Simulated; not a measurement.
**Field-gradient calculation of WO$_{2}$**

System: WO$_{2}$ (P4₂/mnm, 6 atoms in the cell).
Method: DFT, PBE, plane waves, PAW, spin-polarised.

Figures and captions count atoms from 1; the log counts them from 0 in places.

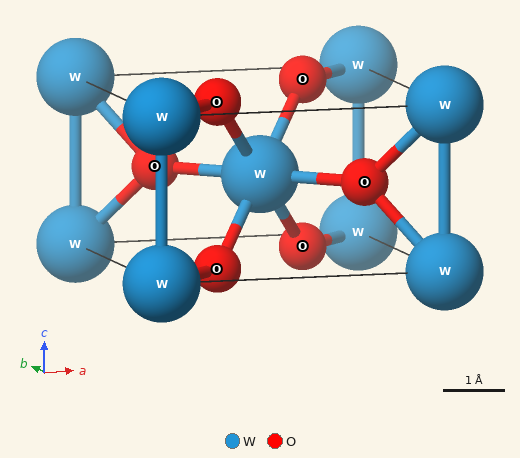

Figure 1. The input geometry (ball-and-stick view of the cell of the calculation, seen slightly off an axis). Near neighbours in the crystal (not all of them lie inside the picture): W has 6 O at 1.95 to 2.03 Å and 2 W at 2.77 Å; O has 3 W at 1.95 to 2.03 Å.

**Results in brief**

```tsv
quantity	value
outcome	converged
space group (tolerance 0.01 Å)	P4₂/mnm (136)
electrons treated	52
free energy	−23040.4214 eV
Fermi energy	14.924 eV
net moment of the cell	0.00 μB
integrated absolute moment	0.00 μB
pressure	11.07 GPa
field gradient V_zz (10²¹ V/m²)	W 11.10, W 11.10, O 2.61, O 2.61, O 2.61, O 2.61
largest force (length of the vector), held atoms and coordinates included	0.179 eV/Å
hardware	1 thread of Intel Xeon @ 2.50GHz (Skylake/Cascade Lake), 64 GiB of memory available, shared host
wall time	58 s
peak memory	0.64 GiB
```

Settings chosen away from the usual ones: scf.algorithm = "direct_min". The program warns: the field gradients leave out spin–orbit coupling; some starting moments were not kept. Spin–orbit coupling is left out, which matters for W.

**Input**
```yaml
crystal:
  lattice:
    - [4.86, 0.0, 0.0]
    - [0.0, 4.86, 0.0]
    - [0.0, 0.0, 2.77]
  atoms:
    - { symbol: W, position: [0.0, 0.0, 0.0], spin: 2.0 }
    - { symbol: W, position: [0.5, 0.5, 0.5], spin: 2.0 }
    - { symbol: O, position: [0.2834278138, 0.2834278138, 0.0] }
    - { symbol: O, position: [0.2165721862, 0.7834278138, 0.5] }
    - { symbol: O, position: [0.7165721862, 0.7165721862, 0.0] }
    - { symbol: O, position: [0.7834278138, 0.2165721862, 0.5] }
magnetization:
  spin_polarized: true
kpoints:
  mp_grid: { grid: [5, 5, 9] }
scf:
  occupations: { method: fermi_dirac, width: 0.05 }
  algorithm: direct_min
hamiltonian:
  xc: pbe
  pseudopotentials: { kind: paw, frozen_core: stored }
output:
  forces: true
  stress: true
  populations: true
  efg: { quadrupole_moments_barn: { O: -0.02558 } }
```

Command:
```bash
dft run input.yaml --threads 1 --pin off --max-ram 3072MiB --backend cpu --events-out ev --progress --plain --runs-dir out
```

**The program's output**
```
W: output.efg is read without spin–orbit coupling, which moves field gradients at and beside such atoms by some per cent and up to a factor of two; PAW files take it under magnetization.noncollinear and magnetization.spin_orbit
Engine: dft, x86_64-unknown-linux-gnu
Pseudopotentials: kind: paw
Pseudopotential: W, paw, valence charge 14, recommended cutoff 420 eV (normal), W.paw
Pseudopotential: O, paw, valence charge 6, recommended cutoff 420 eV (normal), O.paw
Functional definition: PBE
  parameter kappa = 0.804
  parameter beta = 0.06672455060314922
  exchange = pbe_x(kappa = kappa, mu = beta*pi^2/3)
  correlation = pbe_c(beta = beta)
Crystal: 6 atoms, lattice volume = 65.426 Å³
Basis set: ecut = 420 eV, 1293 PW (Γ), exchange–correlation on 72×72×40 points (8 copies of the dense FFT grid, shifted against one another)
Bands: 34, of which v1, the nominal top of the filled ones, is band 26 counted from 1 (25 counted from 0)
Symmetry: 16 space group operations
Space group: P42/mnm (ITA 136), of the structure as read, at distance tolerance 4.0e-5 Å
Magnetic group: BNS 136.495 (UNI 1155), of the structure as read, at distance tolerance 4.0e-5 Å
k-points: 30 of 225
Non-local potential: W, projectors of the file, l = 0: 3, l = 1: 2, l = 2: 2, l = 3: 1
Non-local potential: O, projectors of the file, l = 0: 2, l = 1: 2, l = 2: 1
PAW form: soft (Blöchl's): semilocal exchange-correlation on the pseudo side does not see the compensation charge
PAW one-centre angular grid: W, 590 points (default); XC on 64 Gauss nodes
PAW one-centre angular grid: O, 110 points (default); XC on 64 Gauss nodes
Initial density: superposition of atomic densities (chi_scale 0.1, normalization cell, long waves kept (reshape's long-wave potential 0.00 eV rms))
Starting moments: Σ|m| = 4 μB on 2 of 6 sites
Initial wavefunctions: pseudopotential atomic-orbital guess
Functional: x = pbe(κ = 0.804, μ = 0.2195149727645171), c = pbe(β = 0.06672455060314922)
iter 1 solved again at ethr=1.71e-2 eV; its pass at ethr=1.00e-1 eV (dr2=8.90e0 eV) is discarded
SCF iter   1: F=—  HF=-23042.895222 eV  |F-HF|=—  |Δ(HF+E_count)|=         —  Δρ=8.02e-2 (↑8.02e-2 ↓6.46e-2)  dr2=8.81e0  dr2_m=1.12e0  M=0.478 μB ∫|m|=0.669 μB  β_m=0.30  ethr=1.71e-2  ⟨swp⟩=2.1  Hψ=9601  notcnv=0
Mixer restart at iter 1: flushing history
preconditioner: auto → Kerker (q_TF=auto, 2.626 Å⁻¹)  [metal: Δε(μ)=0.013 eV  Ē_g=13.200 eV  σ=0.050 eV  W_gap=0.06  n_scr=22 (ndim 8)  ℏωp=27.5 eV  f_vac=0.000  D(μ)=2.87/eV (n_scr^D=22)]
spin=Collinear: Kerker preconditioning applied to the charge; magnetization (m = ρ↑ − ρ↓) channel mixes plain (no charge-response kernel on spin).
SCF iter   2: F=—  HF=-23041.045794 eV  |F-HF|=—  |Δ(HF+E_count)|=    1.85e0  Δρ=5.09e-2 (↑5.09e-2 ↓3.95e-2)  dr2=2.70e0  dr2_m=6.01e-1  M=0.367 μB ∫|m|=0.526 μB  β_m=0.49  ethr=1.69e-2  ⟨swp⟩=2.3  Hψ=4100  notcnv=0
iter 3 solved again at ethr=3.07e-4 eV; its pass at ethr=5.19e-3 eV (dr2=1.60e-1 eV) is discarded
SCF iter   3: F=—  HF=-23040.324794 eV  |F-HF|=—  |Δ(HF+E_count)|=   7.21e-1  Δρ=1.65e-2 (↑1.46e-2 ↓1.65e-2)  dr2=1.63e-1  dr2_m=6.06e-2  M=0.193 μB ∫|m|=0.268 μB  β_m=0.74  ethr=3.07e-4  ⟨swp⟩=2.4  Hψ=9306  notcnv=0
SCF iter   4: F=—  HF=-23040.418679 eV  |F-HF|=—  |Δ(HF+E_count)|=   9.39e-2  Δρ=3.81e-3 (↑3.81e-3 ↓3.53e-3)  dr2=3.00e-2  dr2_m=3.26e-3  M=0.069 μB ∫|m|=0.086 μB  ethr=3.07e-4  ⟨swp⟩=3.4  Hψ=4846  notcnv=0
Mixer restart at iter 4: flushing history
SCF iter   5: F=—  HF=-23040.423177 eV  |F-HF|=—  |Δ(HF+E_count)|=   4.50e-3  Δρ=2.01e-3 (↑1.66e-3 ↓2.01e-3)  dr2=5.58e-3  dr2_m=6.54e-5  M=0.022 μB ∫|m|=0.026 μB  ethr=5.77e-5  ⟨swp⟩=3.1  Hψ=5219  notcnv=0  defer=2
SCF iter   6: F=—  HF=-23040.421353 eV  |F-HF|=—  |Δ(HF+E_count)|=   1.82e-3  Δρ=3.23e-4 (↑3.23e-4 ↓2.91e-4)  dr2=1.22e-4  dr2_m=1.79e-5  M=0.013 μB ∫|m|=0.016 μB  ethr=1.07e-5  ⟨swp⟩=3.0  Hψ=3977  notcnv=0
SCF iter   7: F=—  HF=-23040.421367 eV  |F-HF|=—  |Δ(HF+E_count)|=   1.40e-5  Δρ=3.62e-5 (↑3.62e-5 ↓2.32e-5)  dr2=9.31e-7  dr2_m=3.47e-7  M=0.002 μB ∫|m|=0.002 μB  ethr=2.34e-7  ⟨swp⟩=3.4  Hψ=4277  notcnv=0
Mixer restart at iter 7: flushing history
SCF iter   8: F=—  HF=-23040.421368 eV  |F-HF|=—  |Δ(HF+E_count)|=   1.06e-6  Δρ=4.42e-6 (↑3.05e-6 ↓4.42e-6)  dr2=9.41e-9  dr2_m=6.12e-9  M=0.000 μB ∫|m|=0.000 μB  β_m=0.74  ethr=1.79e-9  ⟨swp⟩=3.5  Hψ=5136  notcnv=0
iter 9 did not close the SCF: its close was put off for a magnetic moment that had not settled (scf_convergence_deferred on its scf_iter line)
SCF iter   9: F=-23040.421368 eV  HF=-23040.421368 eV  |F-HF|=6.18e-10  |Δ(HF+E_count)|=   4.50e-9  Δρ=2.01e-6 (↑2.01e-6 ↓1.77e-6)  dr2=1.43e-9  dr2_m=1.72e-9  M=0.000 μB ∫|m|=0.000 μB  β_m=0.87  ethr=1.81e-11  ⟨swp⟩=3.7  Hψ=5035  notcnv=0
iter 10 did not close the SCF: its close was put off for a magnetic moment that had not settled (scf_convergence_deferred on its scf_iter line)
SCF iter  10: F=-23040.421368 eV  HF=-23040.421368 eV  |F-HF|=4.69e-10  |Δ(HF+E_count)|=   2.45e-9  Δρ=9.24e-7 (↑6.61e-7 ↓9.24e-7)  dr2=7.45e-10  dr2_m=1.73e-10  M=0.000 μB ∫|m|=0.000 μB  β_m=0.89  ethr=2.74e-12  ⟨swp⟩=3.6  Hψ=5230  notcnv=0
SCF iter  11: F=-23040.421368 eV  HF=-23040.421368 eV  |F-HF|=7.28e-12  |Δ(HF+E_count)|=  2.04e-10  Δρ=2.16e-7 (↑2.16e-7 ↓2.16e-7)  dr2=4.35e-11  dr2_m=1.50e-11  M=0.000 μB ∫|m|=0.000 μB  ethr=1.43e-12  ⟨swp⟩=3.5  Hψ=4624  notcnv=0
SCF 1 converged in 11 iterations: F = -23040.421368 eV  dr2 = 4.35e-11
  greatest PAW one-centre occupation: 1.000 electrons in one spin orbital (limit 2), on the W atom at site 1 (counted from 0), in its partial waves of l = 0
```

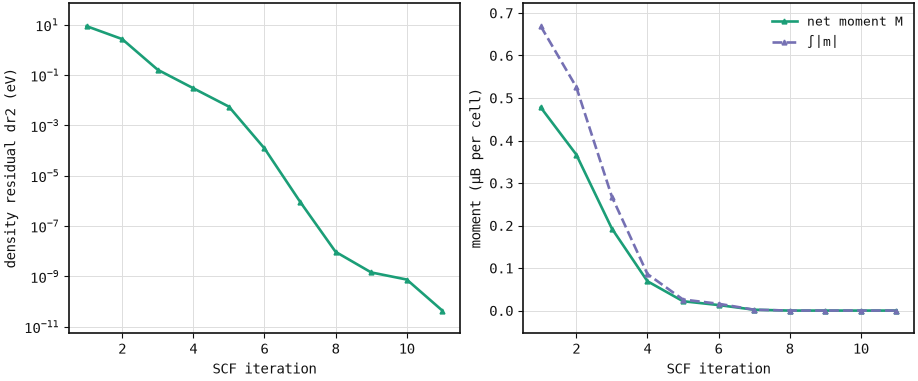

Figure 2. Convergence of the self-consistent field: density residual dr2 and magnetic moment against the SCF iteration. The residual falls at every step. The net moment goes from 0.5 to 0.0 μB per cell, and ∫|m| falls to zero.

```
WARN: the starting moments were not kept: the SCF closed with an absolute magnetisation of 1.1e-5 μB, where they sum to 4 μB in size (2 sites). That is at most 0.1 of that sum. Measured as dr2_m measures the in/out step, that magnetisation stands 2.3e-11 eV from none, at or under the dr2_threshold of 1.0e-7 eV: it is no larger than a step whose dr2_m would equal this threshold. The system may hold no moment; this SCF shows only that its start led to no more than that. To try another start: raise the starting moments (crystal.atoms[].spin, magnetization.per_species, magnetization.initial_magnetization, or on a non-collinear deck that types none of these the spinor_matrix: blocks that start its atoms; where the total moment is fixed, keep their sum and leave initial_magnetization as it is; typed ones take the place of any that the run laid by itself, positive ones on a crystal's lanthanoids without a Hubbard term where scf.initial_density.shell_occupations: [] is typed) or, if the notice of its spin-set hold's release reads "site moments contracting" or "site moments show no strong build", lengthen the hold (scf.mixing.spin_hold: { on: { confirm: 4 } }). Each may lead to a state that holds a moment. A second SCF, from the converged charge density, with the starting moments and any scf.initial_density.shell_occupations laid on it anew, would have followed, and was not run: the deck does not ask for one (magnetization.retry_lost_moments is false, the default). To let it run, set magnetization.retry_lost_moments: true and run the deck again, where that key's refused combinations let it; where memory then withholds it, that run's warning says so.
SCF converged after 11 iterations
Magnetization: 0.0000 μB (26.0000 up, 26.0000 down)
Absolute magnetization: 0.0000 μB (∫|ρ↑−ρ↓|, with the PAW one-centre terms)
Spin contamination: 0.0000 ħ² per cell (⟨S²⟩ above its minimum at these occupations)
Per-site moments (μB) at R_I (Å): [(2.3071595497480125e-6, 0.8035588468860237), (2.3071595495657183e-6, 0.8035588468860237), (2.6059891812833405e-7, 0.8035588468860237), (2.605989181202846e-7, 0.8035588468860237), (2.605989180820773e-7, 0.8035588468860237), (2.6059891814272276e-7, 0.8035588468860237)]
Free energy (F): -23040.421368 eV
Harris-Foulkes:  -23040.421368 eV  (|F-HF|=7.28e-12)
Internal energy: -23040.402703 eV  (E = F + TS)
E sigma→0 (E₀):  -23040.412035 eV
Entropy (-TS):   -0.018665 eV (-3.111 meV/atom)
Fermi energy:    14.924115 eV
--- Per-component energies (eV) ---
  E_band       = -323.988691
  E_kinetic    = 1607.678695
  E_local      = -3073.992051  (includes V_loc(G=0)·N_el)
  E_nonlocal   = 192.698793
  E_hartree    = 1098.091353
  E_xc         = -827.788774
  E_vxc        = -852.643081  (∫ρ·V_xc dr)
  E_paw        = -17758.337965  (= ΣΔE_a)
  E_vpaw       = -393.923260  (= ΣTr[D̂ρ^β])
  E_aug_tail   = 0.009710  (compensation charges beyond the density's cutoff)
  E_ewald      = -4278.762463
  E_smearing   = -0.018665  (= −TS)
  E_closure    = -0.000000  (closes the sum)
  Σ components = -23040.421368   (vs F -23040.421368, Δ=0.00e0)
--- Forces (eV/Å), atoms counted from 1 ---
  atom   1  W      0.00000000    -0.00000000     0.00000000
  atom   2  W      0.00000000     0.00000000     0.00000000
  atom   3  O     -0.12685148    -0.12685148     0.00000000
  atom   4  O      0.12685148    -0.12685148     0.00000000
  atom   5  O      0.12685148     0.12685148     0.00000000
  atom   6  O     -0.12685148     0.12685148     0.00000000
  max |Σ_I F_I| component: 2.78e-17 eV/Å
--- Stress (GPa, compression-positive) ---
       17.123274       0.000000       0.000000
        0.000000      17.123274       0.000000
        0.000000       0.000000      -1.039343
  P = ⅓ Tr σ = 11.0691 GPa (110.691 kbar)
--- PAW observables at the nuclei: V_zz in 10²¹ V/m², potentials from the cell's mean, atoms counted from 1 ---
  atom   1  W  V_zz =   +11.102709   η = 0.8841   by run symmetry: allowed
            electrostatic potential = -14809.223094 V   contact ρ = 8821993.437565 e/Å³   contact ρ_s (e/Å³): all electrons -0.000039, valence -0.000040
  atom   2  W  V_zz =   +11.102709   η = 0.8841   by run symmetry: allowed
            electrostatic potential = -14809.223094 V   contact ρ = 8821993.437565 e/Å³   contact ρ_s (e/Å³): all electrons -0.000039, valence -0.000040
  atom   3  O  V_zz =    +2.607549   η = 0.9474   by run symmetry: allowed   C_q = -1.6128 MHz
            electrostatic potential = -630.266548 V   contact ρ = 2156.445322 e/Å³   contact ρ_s (e/Å³): all electrons +0.000001, valence +0.000001
  atom   4  O  V_zz =    +2.607549   η = 0.9474   by run symmetry: allowed   C_q = -1.6128 MHz
            electrostatic potential = -630.266548 V   contact ρ = 2156.445322 e/Å³   contact ρ_s (e/Å³): all electrons +0.000001, valence +0.000001
  atom   5  O  V_zz =    +2.607549   η = 0.9474   by run symmetry: allowed   C_q = -1.6128 MHz
            electrostatic potential = -630.266548 V   contact ρ = 2156.445322 e/Å³   contact ρ_s (e/Å³): all electrons +0.000001, valence +0.000001
  atom   6  O  V_zz =    +2.607549   η = 0.9474   by run symmetry: allowed   C_q = -1.6128 MHz
            electrostatic potential = -630.266548 V   contact ρ = 2156.445322 e/Å³   contact ρ_s (e/Å³): all electrons +0.000001, valence +0.000001
--- Band table (eV; the first three rows and the last of 60) ---
  k-point 0 ↑: bands = ["-60.5303", "-60.5260", "-25.0609", "-25.0609", "-24.8104", "-24.8104", "-24.3935", "-24.3676", "-6.7665", "-5.7452", "-4.7045", "-4.7045", "4.9022", "5.3351", "6.1849", "8.4846", "8.4846", "8.9959", "8.9959", "10.4050", "10.8536", "10.8536", "11.1918", "11.7433", "12.2453", "12.5925", "14.4408", "15.8254", "15.8254", "18.4093", "18.4843", "18.5900", "20.4871", "20.4871"]
  k-point 1 ↑: bands = ["-60.5238", "-60.5197", "-25.0473", "-25.0473", "-24.7937", "-24.7937", "-24.5054", "-24.4820", "-6.6095", "-5.6405", "-4.7688", "-4.7688", "5.2045", "5.5562", "6.3535", "7.8666", "7.8666", "9.5383", "9.5383", "9.7066", "10.4868", "10.6354", "10.6354", "11.6933", "12.8272", "13.1374", "14.4118", "15.6592", "15.6592", "18.4221", "18.7968", "18.9990", "20.4066", "20.4066"]
  k-point 2 ↑: bands = ["-60.5072", "-60.5039", "-25.0135", "-25.0135", "-24.7807", "-24.7633", "-24.7503", "-24.7503", "-6.1989", "-5.3868", "-4.9367", "-4.9367", "5.9638", "6.0805", "6.8480", "7.2745", "7.2745", "8.4669", "9.2266", "9.7866", "9.7866", "10.1421", "10.1421", "11.4183", "14.0774", "14.4025", "14.4593", "15.5293", "15.5293", "17.9370", "19.4163", "20.3100", "20.3987", "20.3987"]
  k-point 29 ↓: bands = ["-60.4751", "-60.4750", "-25.2689", "-25.2668", "-24.9528", "-24.9501", "-24.6654", "-24.6654", "-5.5783", "-5.3229", "-5.0855", "-4.7953", "6.2102", "6.4786", "6.7295", "7.0147", "7.0889", "7.8499", "7.9558", "8.7418", "9.8604", "10.0107", "10.7947", "10.8988", "14.4578", "14.8254", "15.4967", "16.0445", "18.1073", "18.1726", "19.8448", "20.7536", "21.1291", "21.8955"]
--- Löwdin populations: 6 sites ---
  site symbol       q [e]    m [muB]
     0      W     12.6523     0.0000
     1      W     12.6523     0.0000
     2      O      6.6218     0.0000
     3      O      6.6218     0.0000
     4      O      6.6218     0.0000
     5      O      6.6218     0.0000
  spilling = 0.004005 (of n_electrons = 52.000000)
```

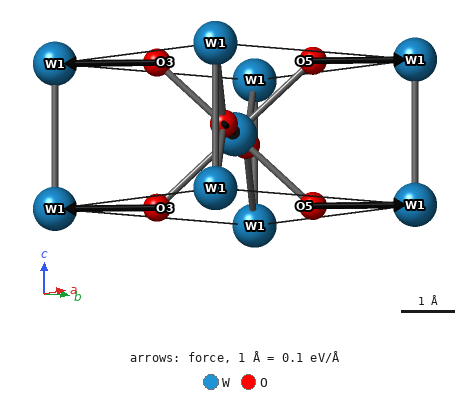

Figure 3. Forces on the atoms as black arrows (ball-and-stick view of the cell of the calculation, seen at an oblique angle; atoms are numbered from 1 in the order of the input). The largest act on all 4 O atoms (0.18 eV/Å). The geometry is not a stationary point of this energy.
